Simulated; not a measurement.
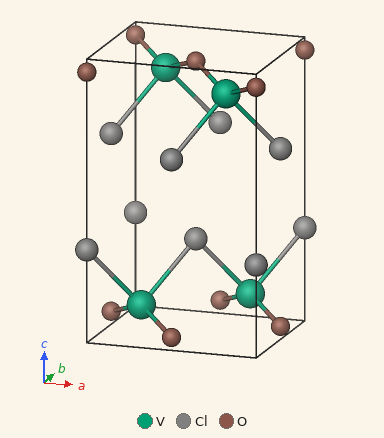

The figure gives a ball-and-stick picture of the atoms, viewed slightly off an axis. The edges of the cell (the run's own, in a reduced setting) are marked.

```cif
data_structure
_symmetry_space_group_name_H-M 'P 1'
_symmetry_Int_Tables_number 1
_cell_length_a 5.0840
_cell_length_b 5.0840
_cell_length_c 8.0143
_cell_angle_alpha 90.000
_cell_angle_beta 90.000
_cell_angle_gamma 97.757
_cell_volume 205.25
loop_
_atom_site_label
_atom_site_type_symbol
_atom_site_fract_x
_atom_site_fract_y
_atom_site_fract_z
_atom_site_occupancy
V1 V 0.75000 0.75000 0.11480 1
V2 V 0.25000 0.25000 0.11480 1
V3 V 0.75000 0.25000 0.88520 1
V4 V 0.25000 0.75000 0.88520 1
Cl1 Cl 0.00000 0.00000 0.32790 1
Cl2 Cl 0.50000 0.50000 0.32790 1
Cl3 Cl 0.00000 0.50000 0.67210 1
Cl4 Cl 0.50000 0.00000 0.67210 1
O1 O 0.00000 0.00000 0.95420 1
O2 O 0.50000 0.50000 0.95420 1
O3 O 0.00000 0.50000 0.04580 1
O4 O 0.50000 0.00000 0.04580 1
```

The numbers come from DFT, PAW plane waves, r2SCAN, using a kinetic-energy cutoff of 500 eV, k-points about 0.31 Å⁻¹ apart, Fermi-Dirac smearing of 0.1 eV, collinear spins.

How large are the site moments, and how do they order?

In the lowest state found: antiferromagnetic (within this cell). Site moments: 2 V +1.5 μB and 2 V −1.5 μB. The net spin moment of the whole cell is 0.0 μB.

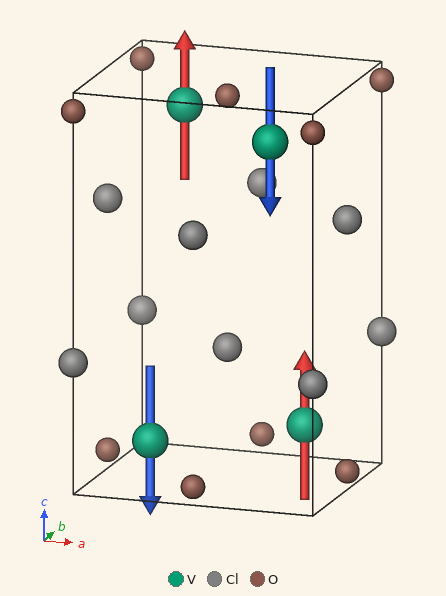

Arrows are the site magnetic moments above 0.25 μB (those induced on non-metal atoms are left out); longer means larger, and red and blue are up and down (without spin-orbit coupling the axis itself is arbitrary).

What is drawn is a structure as deposited in the Crystallography Open Database, scaled to 104.0 % of the listed volume; it hasn't been relaxed. It was the input of a calculation with the program.

Cost: the run behind this (12 atoms in its input) took 3.8 min of wall time on 2 threads (processor not recorded). The program was a development build.
